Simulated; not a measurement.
Ga₂₄TeN₂₃: field-gradient calculation (part 2 of 4)

The same run, continued: Ga₂₄TeN₂₃ (defect cell, 48 atoms in the cell); DFT, PBE, plane waves, PAW, spin-polarised; cutoff 420 eV, 4×3×2 k-mesh, Fermi–Dirac smearing of 0.01 eV, collinear spins. The structure derives from an entry of the Crystallography Open Database.

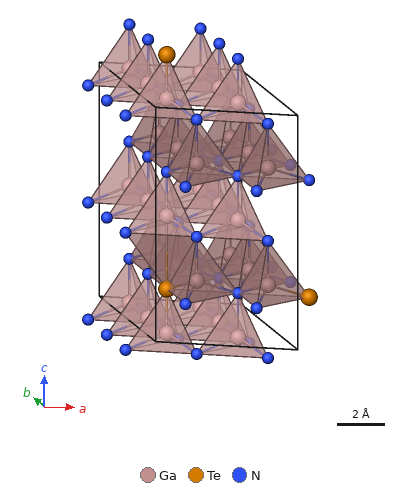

**Figure 1.** The input geometry (polyhedral view of the cell of the calculation, seen slightly off an axis; polyhedra are completed across the faces of the cell). An atom can appear more than once, as a periodic image.

Output, continued:
```
SCF iter   1: F=—  HF=-106620.394906 eV  |F-HF|=—  |Δ(HF+E_count)|=         —  Δρ=5.44e-2 (↑5.44e-2 ↓5.34e-2)  dr2=5.96e1  dr2_m=6.59e-1  M=0.020 μB ∫|m|=0.066 μB  β_m=0.30  ethr=1.34e-2  ⟨swp⟩=3.4  Hψ=37412  notcnv=0
preconditioner: auto → Resta (q_TF=auto, 2.637 Å⁻¹)  ε∞=4.8  [insulator: Δε(μ)=0.044 eV  Ē_g=17.046 eV  σ=0.010 eV  W_gap=0.54  n_scr=170 (ndim 8)  ℏωp=33.2 eV  f_vac=0.000  D(μ)=6.08/eV (n_scr^D=24)  ε∞_Penn≈4.8]
spin=Collinear: Resta preconditioning applied to the charge; magnetization (m = ρ↑ − ρ↓) channel mixes plain (no charge-response kernel on spin).
SCF iter   2: F=—  HF=-106608.429518 eV  |F-HF|=—  |Δ(HF+E_count)|=    1.20e1  Δρ=3.18e-2 (↑3.18e-2 ↓3.10e-2)  dr2=1.79e1  dr2_m=3.24e-1  M=0.099 μB ∫|m|=0.120 μB  β_m=0.30  ethr=1.34e-2  ⟨swp⟩=3.5  Hψ=16154  notcnv=0
preconditioner: auto → Kerker (q_TF=auto, 2.637 Å⁻¹)  [metal: Δε(μ)=0.011 eV  Ē_g=16.985 eV  σ=0.010 eV  W_gap=0.26  n_scr=170 (ndim 8)  ℏωp=33.2 eV  f_vac=0.000  D(μ)=4.98/eV (n_scr^D=18)]
spin=Collinear: Kerker preconditioning applied to the charge; magnetization (m = ρ↑ − ρ↓) channel mixes plain (no charge-response kernel on spin).
SCF iter   3: F=—  HF=-106604.751056 eV  |F-HF|=—  |Δ(HF+E_count)|=    3.68e0  Δρ=1.59e-2 (↑1.59e-2 ↓1.57e-2)  dr2=2.65e0  dr2_m=1.59e-1  M=0.137 μB ∫|m|=0.153 μB  β_m=0.30  ethr=4.05e-3  ⟨swp⟩=5.9  Hψ=19116  notcnv=0  defer=10
SCF iter   4: F=—  HF=-106604.430954 eV  |F-HF|=—  |Δ(HF+E_count)|=   3.20e-1  Δρ=5.13e-3 (↑5.11e-3 ↓5.13e-3)  dr2=3.35e-1  dr2_m=7.86e-2  M=0.137 μB ∫|m|=0.151 μB  β_m=0.30  ethr=5.99e-4  ⟨swp⟩=9.3  Hψ=17590  notcnv=0  defer=176
SCF iter   5: F=—  HF=-106604.460642 eV  |F-HF|=—  |Δ(HF+E_count)|=   2.97e-2  Δρ=4.31e-3 (↑4.03e-3 ↓4.31e-3)  dr2=1.44e-1  dr2_m=3.89e-2  M=0.142 μB ∫|m|=0.154 μB  β_m=0.30  ethr=7.56e-5  ⟨swp⟩=8.8  Hψ=18875  notcnv=0  defer=176
SCF iter   6: F=—  HF=-106604.612373 eV  |F-HF|=—  |Δ(HF+E_count)|=   1.52e-1  Δρ=4.26e-3 (↑4.07e-3 ↓4.26e-3)  dr2=2.83e-1  dr2_m=1.94e-2  M=0.150 μB ∫|m|=0.161 μB  β_m=0.30  ethr=3.24e-5  ⟨swp⟩=8.9  Hψ=25223  notcnv=0  defer=121
Mixer restart at iter 6: flushing history
spin-set hold released at iteration 6 (site moments contracting): the magnetisation degrees of freedom join the quasi-Newton model from the next iteration; the mixer history was flushed
SCF iter   7: F=—  HF=-106604.538037 eV  |F-HF|=—  |Δ(HF+E_count)|=   7.43e-2  Δρ=2.36e-3 (↑2.21e-3 ↓2.36e-3)  dr2=7.99e-2  dr2_m=9.62e-3  M=0.154 μB ∫|m|=0.165 μB  β_m=0.42  ethr=3.24e-5  ⟨swp⟩=6.6  Hψ=21036  notcnv=0  defer=61
SCF iter   8: F=—  HF=-106604.523948 eV  |F-HF|=—  |Δ(HF+E_count)|=   1.41e-2  Δρ=6.66e-4 (↑6.00e-4 ↓6.66e-4)  dr2=1.17e-2  dr2_m=1.48e-3  M=0.164 μB ∫|m|=0.175 μB  β_m=0.52  ethr=1.80e-5  ⟨swp⟩=5.9  Hψ=18603  notcnv=2  defer=47
SCF iter   9: F=—  HF=-106604.524852 eV  |F-HF|=—  |Δ(HF+E_count)|=   9.04e-4  Δρ=2.46e-4 (↑2.46e-4 ↓2.32e-4)  dr2=6.97e-3  dr2_m=8.57e-5  M=0.174 μB ∫|m|=0.187 μB  β_m=0.71  ethr=2.63e-6  ⟨swp⟩=7.0  Hψ=18381  notcnv=0  defer=82
SCF iter  10: F=—  HF=-106604.524412 eV  |F-HF|=—  |Δ(HF+E_count)|=   4.41e-4  Δρ=1.38e-4 (↑1.38e-4 ↓1.02e-4)  dr2=3.43e-3  dr2_m=1.25e-5  M=0.188 μB ∫|m|=0.203 μB  β_m=0.73  ethr=1.57e-6  ⟨swp⟩=6.7  Hψ=17034  notcnv=0  defer=104
SCF iter  11: F=—  HF=-106604.524036 eV  |F-HF|=—  |Δ(HF+E_count)|=   3.76e-4  Δρ=1.03e-4 (↑1.03e-4 ↓9.24e-5)  dr2=1.64e-3  dr2_m=9.98e-6  M=0.197 μB ∫|m|=0.214 μB  β_m=0.70  ethr=7.74e-7  ⟨swp⟩=6.5  Hψ=17515  notcnv=0  defer=83
iter 12 solved again at ethr=3.26e-8 eV; its pass at ethr=3.71e-7 eV (dr2=1.44e-4 eV) is discarded
SCF iter  12: F=—  HF=-106604.523647 eV  |F-HF|=—  |Δ(HF+E_count)|=   3.89e-4  Δρ=5.77e-5 (↑5.70e-5 ↓5.77e-5)  dr2=1.45e-4  dr2_m=1.75e-6  M=0.209 μB ∫|m|=0.229 μB  β_m=0.79  ethr=3.26e-8  ⟨swp⟩=3.7  Hψ=34027  notcnv=0  defer=64
SCF iter  13: F=—  HF=-106604.523655 eV  |F-HF|=—  |Δ(HF+E_count)|=   8.60e-6  Δρ=2.81e-5 (↑2.81e-5 ↓2.54e-5)  dr2=5.59e-5  dr2_m=7.99e-7  M=0.206 μB ∫|m|=0.226 μB  β_m=0.89  ethr=3.26e-8  ⟨swp⟩=4.4  Hψ=15627  notcnv=0  defer=51
SCF iter  14: F=—  HF=-106604.523034 eV  |F-HF|=—  |Δ(HF+E_count)|=   6.21e-4  Δρ=1.61e-5 (↑1.61e-5 ↓1.57e-5)  dr2=1.31e-5  dr2_m=1.47e-7  M=0.203 μB ∫|m|=0.222 μB  β_m=0.94  ethr=1.26e-8  ⟨swp⟩=4.5  Hψ=16086  notcnv=0  defer=71
SCF iter  15: F=—  HF=-106604.523033 eV  |F-HF|=—  |Δ(HF+E_count)|=   9.01e-7  Δρ=9.26e-6 (↑9.26e-6 ↓8.31e-6)  dr2=3.78e-6  dr2_m=3.94e-8  M=0.201 μB ∫|m|=0.220 μB  β_m=0.93  ethr=2.96e-9  ⟨swp⟩=4.4  Hψ=16392  notcnv=0  defer=65
SCF iter  16: F=—  HF=-106604.523033 eV  |F-HF|=—  |Δ(HF+E_count)|=   1.09e-7  Δρ=6.14e-6 (↑6.14e-6 ↓5.82e-6)  dr2=1.12e-6  dr2_m=5.27e-9  M=0.200 μB ∫|m|=0.219 μB  β_m=0.79  ethr=8.52e-10  ⟨swp⟩=5.1  Hψ=20066  notcnv=0  defer=41
SCF iter  17: F=—  HF=-106604.523033 eV  |F-HF|=—  |Δ(HF+E_count)|=   3.66e-7  Δρ=2.67e-6 (↑2.62e-6 ↓2.67e-6)  dr2=4.90e-7  dr2_m=1.26e-9  M=0.200 μB ∫|m|=0.218 μB  β_m=0.75  ethr=2.52e-10  ⟨swp⟩=5.1  Hψ=20806  notcnv=0  defer=27
SCF iter  18: F=—  HF=-106604.523033 eV  |F-HF|=—  |Δ(HF+E_count)|=   7.42e-8  Δρ=1.26e-6 (↑1.26e-6 ↓1.26e-6)  dr2=1.70e-7  dr2_m=1.64e-11  M=0.200 μB ∫|m|=0.218 μB  β_m=0.86  ethr=1.11e-10  ⟨swp⟩=3.8  Hψ=15320  notcnv=0  defer=25
SCF iter  19: F=-106604.523032 eV  HF=-106604.523033 eV  |F-HF|=3.21e-8  |Δ(HF+E_count)|=   1.91e-8  Δρ=6.24e-7 (↑6.24e-7 ↓6.01e-7)  dr2=3.74e-8  dr2_m=2.65e-10  M=0.200 μB ∫|m|=0.218 μB  ethr=3.84e-11  ⟨swp⟩=4.0  Hψ=15033  notcnv=0  defer=20
SCF 1 converged in 19 iterations: F = -106604.523032 eV  dr2 = 3.74e-8
  Residual-converged pass: ⟨swp⟩=2.3  Hψ=13889  notcnv=0  max |occ|·‖R‖ = 6.5e-6 eV (tolerance 6.7e-6 eV)  dr2=3.45e-8  dr2_m=2.41e-10  dr2_onsite=3.67e-9  max |Δocc| = 3.4e-10
  greatest PAW one-centre occupation: 1.001 electrons in one spin orbital (limit 2), on the Te atom at site 24 (counted from 0), in its partial waves of l = 2
SCF converged after 19 iterations
Magnetization: 0.1998 μB (221.5999 up, 221.4001 down)
Absolute magnetization: 0.2169 μB (∫|ρ↑−ρ↓|, with the PAW one-centre terms)
Spin contamination: 0.0002 ħ² per cell (⟨S²⟩ above its minimum at these occupations)
Per-site moments (μB) at R_I (Å): [(0.001074813335998715, 0.7991156250000001), (0.0001717802207428196, 0.7991156250000002), (0.00011895159898001733, 0.7991156250000001), (8.024630799122481e-5, 0.7991156250000002), (0.00018465143995827766, 0.7991156250000001), (0.00017971089707010486, 0.7991156250000002), (0.0005846027403500028, 0.7991156250000001), (0.0008808898655471877, 0.7991156250000002), (0.0001513215322960349, 0.7991156250000001), (0.00018519212842295628, 0.7991156250000002), (0.000237530465588005, 0.7991156250000001), (0.0002268972043618568, 0.7991156250000002), (0.007972259603618135, 0.7991156250000002), (0.0001527879601954284, 0.7991156250000002), (0.004603847175310925, 0.7991156250000002), (9.107694168309799e-5, 0.7991156250000002), (0.001523138838569478, 0.7991156250000002), (0.00020221122262007533, 0.7991156250000002), (0.007680175176007822, 0.7991156250000002), (0.000102326449010836, 0.7991156250000002), (0.0007108429132942855, 0.7991156250000002), (0.00015126919475098448, 0.7991156250000002), (0.0008148523629614771, 0.7991156250000002), (5.658207422012912e-5, 0.7991156250000002), (0.0031380525189267355, 0.7991156250000001), (0.00017057260445932671, 0.7991156250000002), (0.00021175314358345862, 0.7991156250000001), (1.905894344721355e-5, 0.7991156250000002), (0.00034793084421821377, 0.7991156250000001), (0.0001228771510794735, 0.7991156250000002), (0.012748989843399906, 0.7991156250000001), (0.0005450548857811838, 0.7991156250000002), (0.0011654193533461048, 0.7991156250000001), (0.00034363167758618226, 0.7991156250000002), (0.0013327798264917358, 0.7991156250000001), (0.00016074180489882307, 0.7991156250000002), (-0.00045678271731924635, 0.7991156250000002), (0.00030290028923421665, 0.7991156250000002), (0.0001594226638472913, 0.7991156250000002), (-0.00026470451544707266, 0.7991156250000002), (0.00019094272385317002, 0.7991156250000002), (0.0004457945140170338, 0.7991156250000002), (-0.00042488323946878614, 0.7991156250000002), (0.00047029369536486686, 0.7991156250000002), (0.00014316365941444083, 0.7991156250000002), (0.000609008308191495, 0.7991156250000002), (-0.0001445124255259688, 0.7991156250000002), (0.0001743958878910382, 0.7991156250000002)]
Free energy (F): -106604.523032 eV
Harris-Foulkes:  -106604.523033 eV  (|F-HF|=3.21e-8)
Internal energy: -106604.522065 eV  (E = F + TS)
E sigma→0 (E₀):  -106604.522549 eV
Entropy (-TS):   -0.000967 eV (-0.020 meV/atom)
Fermi energy:    13.948829 eV
--- Per-component energies (eV) ---
  E_band       = -120.418753
  E_kinetic    = 6037.860238
  E_local      = -47755.809014  (includes V_loc(G=0)·N_el)
  E_nonlocal   = 11025.869698
  E_hartree    = 22335.847271
  E_xc         = -3184.467234
  E_vxc        = -3284.503031  (∫ρ·V_xc dr)
  E_paw        = -55401.012116  (= ΣΔE_a)
  E_vpaw       = -10815.528582  (= ΣTr[D̂ρ^β])
  E_aug_tail   = 0.000332  (compensation charges beyond the density's cutoff)
  E_ewald      = -39662.811240
  E_smearing   = -0.000967  (= −TS)
  E_closure    = -0.000000  (closes the sum)
  Σ components = -106604.523032   (vs F -106604.523032, Δ=0.00e0)
--- Forces (eV/Å), atoms counted from 1 ---
  atom   1  Ga    -0.00082994    -0.01372584   -19.08417994
  atom   2  Ga    -0.00270174    -0.00823228     0.69694218
  atom   3  Ga    -0.16688286     0.20081695    -0.38926390
  atom   4  Ga    -0.11217328     0.10610431     0.02977037
  atom   5  Ga     0.05621760    -0.26581559    -0.36617231
  atom   6  Ga    -0.00765599    -0.17400797     0.00766478
  atom   7  Ga     0.00059521     0.11361673    -0.50006913
  atom   8  Ga     0.00191658     0.12634669     0.05995208
  atom   9  Ga     0.16610610     0.20057976    -0.38601178
  atom  10  Ga     0.11136613     0.11102970     0.01985659
  atom  11  Ga    -0.05661968    -0.25569261    -0.35444787
  atom  12  Ga     0.00699178    -0.16533446    -0.00262192
  atom  13  Ga    14.77507798    -8.69256925     6.08622539
  atom  14  Ga     0.00761299    -0.04326403    -0.32948798
  atom  15  Ga     0.00714260    17.36864447     6.08683996
  atom  16  Ga    -0.00234276     0.04917918    -0.32556911
  atom  17  Ga     0.01423889     0.03213210     0.06895845
  atom  18  Ga    -0.00672457    -0.00812387    -0.23445816
  atom  19  Ga   -14.78424309    -8.71585586     6.07681239
  atom  20  Ga    -0.00670268    -0.03910978    -0.32553329
  atom  21  Ga    -0.01480499     0.24162701     0.16215318
  atom  22  Ga     0.00306556     0.03791136    -0.23820990
  atom  23  Ga    -0.01790871    -0.06594447     0.12583771
  atom  24  Ga     0.00757030     0.00167539    -0.22421751
  atom  25  Te     0.00424010    -0.08770243     0.53884055
  atom  26  N      0.00302336     0.00162928     0.11175878
  atom  27  N      0.06550711    -0.00055611     0.18337093
  atom  28  N      0.04087724    -0.04171475     0.13977750
  atom  29  N      0.08194571     0.06802002     0.15911306
  atom  30  N      0.00711072     0.06525164     0.14349382
  atom  31  N     -0.00197853    -0.18762980     0.21941309
  atom  32  N     -0.00240651    -0.04819123     0.14467387
  atom  33  N     -0.06306550     0.00757725     0.17677773
  atom  34  N     -0.04026111    -0.04412585     0.14029620
  atom  35  N     -0.07816534     0.08647278     0.15679981
  atom  36  N     -0.00706735     0.06125114     0.14061952
  atom  37  N      0.05621446     0.00886708    -0.04088365
  atom  38  N     -0.05765022     0.09525907     0.13596816
  atom  39  N     -0.00041717     0.00050857    -0.05819785
  atom  40  N     -0.00439286    -0.16756164     0.15279634
  atom  41  N      0.01181691     0.01985483     0.01221050
  atom  42  N      0.01985938     0.03218735     0.26437534
  atom  43  N     -0.05355793     0.01369731    -0.03511392
  atom  44  N      0.05939187     0.10311733     0.12616210
  atom  45  N      0.00359062    -0.06485045    -0.01114405
  atom  46  N      0.00567524    -0.06152676     0.27335709
  atom  47  N     -0.01041752     0.00673943     0.01373950
  atom  48  N     -0.01818790    -0.00854335     0.25105057
  max |Σ_I F_I| component: 2.53e-5 eV/Å
--- Stress (GPa, compression-positive) ---
       23.366488      -0.024138      -0.003346
       -0.024138      22.773083       0.033861
       -0.003346       0.033861      26.211476
  P = ⅓ Tr σ = 24.1170 GPa (241.170 kbar)
--- PAW observables at the nuclei: V_zz in 10²¹ V/m², potentials from the cell's mean, atoms counted from 1 ---
  atom   1  Ga V_zz =    -6.148877   η = 0.0257   by run symmetry: allowed   C_q = -15.9087 MHz
            electrostatic potential = -4134.231054 V   contact ρ = 187415.043170 e/Å³   contact ρ_s (e/Å³): all electrons +0.192749, valence +0.191175
  atom   2  Ga V_zz =    -0.777785   η = 0.0116   by run symmetry: allowed   C_q = -2.0123 MHz
            electrostatic potential = -4135.553993 V   contact ρ = 187401.320154 e/Å³   contact ρ_s (e/Å³): all electrons +0.006406, valence +0.006398
  atom   3  Ga V_zz =    +0.426689   η = 0.5315   by run symmetry: allowed   C_q = +1.1039 MHz
            electrostatic potential = -4135.590503 V   contact ρ = 187400.350077 e/Å³   contact ρ_s (e/Å³): all electrons +0.012600, valence +0.012523
  atom   4  Ga V_zz =    +0.602217   η = 0.9253   by run symmetry: allowed   C_q = +1.5581 MHz
            electrostatic potential = -4135.689055 V   contact ρ = 187400.075063 e/Å³   contact ρ_s (e/Å³): all electrons +0.000405, valence +0.000417
  atom   5  Ga V_zz =    +0.508894   η = 0.3062   by run symmetry: allowed   C_q = +1.3166 MHz
            electrostatic potential = -4135.608049 V   contact ρ = 187400.407897 e/Å³   contact ρ_s (e/Å³): all electrons +0.028443, valence +0.028231
  atom   6  Ga V_zz =    +0.621671   η = 0.8871   by run symmetry: allowed   C_q = +1.6084 MHz
            electrostatic potential = -4135.700324 V   contact ρ = 187400.063050 e/Å³   contact ρ_s (e/Å³): all electrons +0.023717, valence +0.023545
  atom   7  Ga V_zz =    -0.350610   η = 0.3078   by run symmetry: allowed   C_q = -0.9071 MHz
            electrostatic potential = -4135.514482 V   contact ρ = 187400.528619 e/Å³   contact ρ_s (e/Å³): all electrons +0.009792, valence +0.009774
  atom   8  Ga V_zz =    -0.674700   η = 0.6708   by run symmetry: allowed   C_q = -1.7456 MHz
            electrostatic potential = -4135.638569 V   contact ρ = 187400.310057 e/Å³   contact ρ_s (e/Å³): all electrons +0.243141, valence +0.241109
  atom   9  Ga V_zz =    +0.440980   η = 0.5519   by run symmetry: allowed   C_q = +1.1409 MHz
            electrostatic potential = -4135.598126 V   contact ρ = 187400.407352 e/Å³   contact ρ_s (e/Å³): all electrons +0.004952, valence +0.004941
  atom  10  Ga V_zz =    +0.599631   η = 0.9675   by run symmetry: allowed   C_q = +1.5514 MHz
            electrostatic potential = -4135.689601 V   contact ρ = 187400.060637 e/Å³   contact ρ_s (e/Å³): all electrons +0.033106, valence +0.032848
  atom  11  Ga V_zz =    +0.529684   η = 0.3359   by run symmetry: allowed   C_q = +1.3704 MHz
            electrostatic potential = -4135.617365 V   contact ρ = 187400.489422 e/Å³   contact ρ_s (e/Å³): all electrons +0.040551, valence +0.040236
  atom  12  Ga V_zz =    +0.637644   η = 0.8305   by run symmetry: allowed   C_q = +1.6497 MHz
            electrostatic potential = -4135.699486 V   contact ρ = 187400.007159 e/Å³   contact ρ_s (e/Å³): all electrons +0.041743, valence +0.041417
  atom  13  Ga V_zz =    -5.429850   η = 0.1985   by run symmetry: allowed   C_q = -14.0484 MHz
            electrostatic potential = -4134.317547 V   contact ρ = 187414.850832 e/Å³   contact ρ_s (e/Å³): all electrons +1.096804, valence +1.087608
  atom  14  Ga V_zz =    +0.371993   η = 0.3908   by run symmetry: allowed   C_q = +0.9624 MHz
            electrostatic potential = -4135.711149 V   contact ρ = 187400.024229 e/Å³   contact ρ_s (e/Å³): all electrons +0.021864, valence +0.021702
  atom  15  Ga V_zz =    -5.973865   η = 0.1140   by run symmetry: allowed   C_q = -15.4559 MHz
            electrostatic potential = -4134.283441 V   contact ρ = 187415.671714 e/Å³   contact ρ_s (e/Å³): all electrons +0.999103, valence +0.990635
  atom  16  Ga V_zz =    +0.351532   η = 0.5153   by run symmetry: allowed   C_q = +0.9095 MHz
            electrostatic potential = -4135.722681 V   contact ρ = 187400.009653 e/Å³   contact ρ_s (e/Å³): all electrons +0.013440, valence +0.013335
  atom  17  Ga V_zz =    -0.955650   η = 0.1831   by run symmetry: allowed   C_q = -2.4725 MHz
            electrostatic potential = -4135.566465 V   contact ρ = 187400.187773 e/Å³   contact ρ_s (e/Å³): all electrons +0.345599, valence +0.342754
  atom  18  Ga V_zz =    -0.029014   η = 0.4181   by run symmetry: allowed   C_q = -0.0751 MHz
            electrostatic potential = -4135.778982 V   contact ρ = 187400.108792 e/Å³   contact ρ_s (e/Å³): all electrons +0.040678, valence +0.040343
  atom  19  Ga V_zz =    -5.449095   η = 0.1791   by run symmetry: allowed   C_q = -14.0982 MHz
            electrostatic potential = -4134.329812 V   contact ρ = 187415.184061 e/Å³   contact ρ_s (e/Å³): all electrons +0.946179, valence +0.938211
  atom  20  Ga V_zz =    +0.354331   η = 0.3811   by run symmetry: allowed   C_q = +0.9167 MHz
            electrostatic potential = -4135.711051 V   contact ρ = 187400.009008 e/Å³   contact ρ_s (e/Å³): all electrons +0.007864, valence +0.007819
  atom  21  Ga V_zz =    -0.797493   η = 0.5005   by run symmetry: allowed   C_q = -2.0633 MHz
            electrostatic potential = -4135.496406 V   contact ρ = 187400.635238 e/Å³   contact ρ_s (e/Å³): all electrons +0.006322, valence +0.006385
  atom  22  Ga V_zz =    -0.085059   η = 0.9506   by run symmetry: allowed   C_q = -0.2201 MHz
            electrostatic potential = -4135.762806 V   contact ρ = 187400.053171 e/Å³   contact ρ_s (e/Å³): all electrons +0.023078, valence +0.022895
```

The run behind this (48 atoms in its input) took 9.9 min on 4 threads of Arm Neoverse V2, with a peak memory of 4.5 GiB. The command was `dft run input.yaml --threads 4 --pin off --max-ram 10240MiB --backend cpu --events-out ev --progress --plain --runs-dir out`. The host was shared, so the time is rough. The program was a development build.
